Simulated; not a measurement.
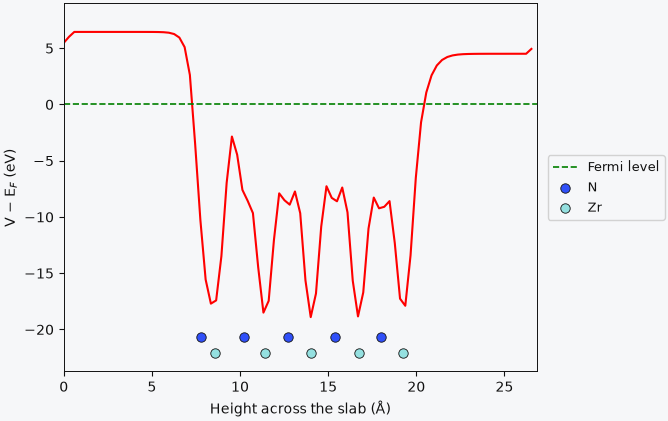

What does the plot show?

Plane-averaged electrostatic potential energy of an electron across the slab; circles at the bottom mark the heights of the atoms (positions after relaxation). System: a (111) slab cut from ZrN (Fm-3m), ended by Zr above and N below, 10 atoms in the cell. Level of theory: DFT PBEsol, scalar-relativistic, plane waves, PAW, no spin polarisation, 12×12×1 k mesh, Gaussian smearing of 0.1 eV.

The work function is 4.51 eV at the right face and 6.45 eV at the left. The vacuum level is 1.94 eV higher at the left than at the right, so the slab carries a dipole along its normal; the ramp in the vacuum, at or near the edge of the plot, is the dipole correction that keeps each side flat. The outermost atoms are 11.5 Å apart, which leaves 15.4 Å of vacuum in a cell 26.8 Å high.

The electron count is odd and the run has no spin polarisation, so a magnetic state may lie lower.

Time and hardware: the PBEsol relaxation behind this (10 atoms in its input) needed 71 s (wall time) on one thread of AMD EPYC 9R45 (Zen 5), with a peak memory of 0.6 GiB. The host was shared, and the program was a development build.
